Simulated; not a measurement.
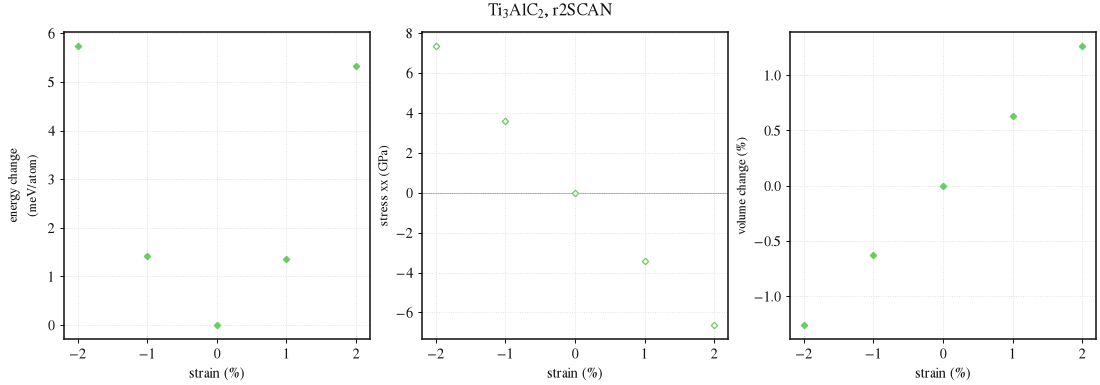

The figure shows the energy change, stress xx and volume change against strain for Ti₃AlC₂, space group P6_3/mmc (No. 194).

Cell as given: a = 3.069 Å, b = 3.069 Å, c = 18.632 Å, α = 90.00°, β = 90.00°, γ = 120.00°; 12 atoms.

Computed with an electronic-structure code: energy, stress and cell of a relaxed crystal along a series of strains, atoms and what the cell freedom names relaxed within the symmetry; stress is positive in compression; plane waves with PAW datasets, Γ-centred k mesh; energies extrapolated to zero smearing. Level: r2SCAN, no spin polarisation.

```tsv
setting	value
wave cutoff	500 eV
k mesh	12×12×2
occupations	Gaussian
smearing width	0.1 eV
strain kind	uniaxial along a
cell freedom	lengths b and c free, angles held
```

The numbers behind the figure:

```tsv
strain (%)	energy change (meV/atom)	stress xx (GPa)	volume change (%)
-2	5.73	7.33	-1.26
-1	1.41	3.57	-0.63
0	0.00	0.00	0.00
1	1.36	-3.40	0.63
2	5.33	-6.63	1.26
```

Wall-clock times with 12 atoms in the input: r2SCAN single point, 18 s on 2 threads of Arm Neoverse V2; r2SCAN cell relaxation (4 runs), 2.6 to 2.8 min each on 2 threads of Intel Xeon 6975P-C (Granite Rapids). This isn't a like-for-like benchmark. The hosts were shared, and the program was a development build.
